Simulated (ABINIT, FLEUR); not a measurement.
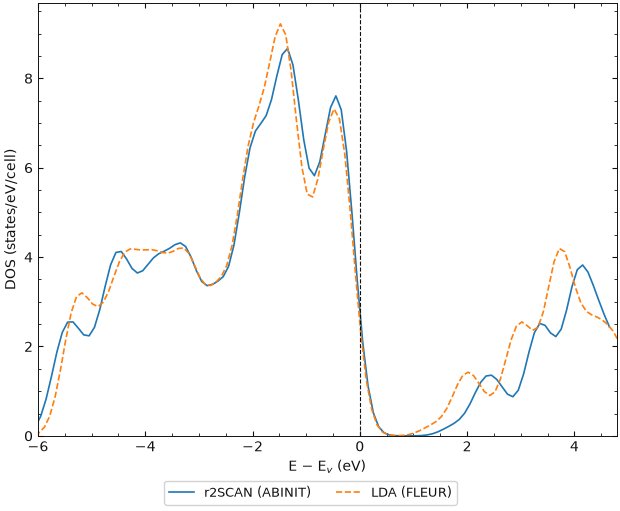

Total densities of states of cubic perovskite-type NbAgO₃, space group Pm-3m (No. 221), 5 atoms in the cell (cubic a = 4.024 Å), by two methods on the same cell. The DOS curves are built from the levels of the k mesh with Gaussians 0.55 eV wide, which also blur the band edges; ripples of that width can come from the mesh. Each is counted from its own valence-band top.

**How do the methods compare?**

r2SCAN (ABINIT) gives a gap of 1.70 eV and LDA (FLEUR) gives a gap of 1.30 eV.

Settings. r2SCAN (ABINIT): JTH PAW PBE v2.0, no spin polarisation, no spin-orbit coupling, 7×7×7 k mesh, 762 eV cutoff, Fermi-Dirac smearing of 0.05 eV (ABINIT). LDA (FLEUR): all-electron, no spin polarisation, no spin-orbit coupling, 7×7×7 k mesh, Fermi-Dirac smearing of 0.05 eV (FLEUR).

Gaps are the smallest over all k points computed. The two runs differ in program as well. LDA, GGA and most meta-GGA functionals understate gaps. The cell comes from a database of computed structures, and whether it is the stable form of this composition wasn't checked. r2SCAN (ABINIT): the PAW data sets were made with another functional. The cell is at −10 GPa in r2SCAN.

Wall-clock times with 5 atoms in the input: r2SCAN band structure in ABINIT, 1.9 min, on 4 MPI ranks of Arm Neoverse V2. The hosts were shared with other jobs, which can slow a run.
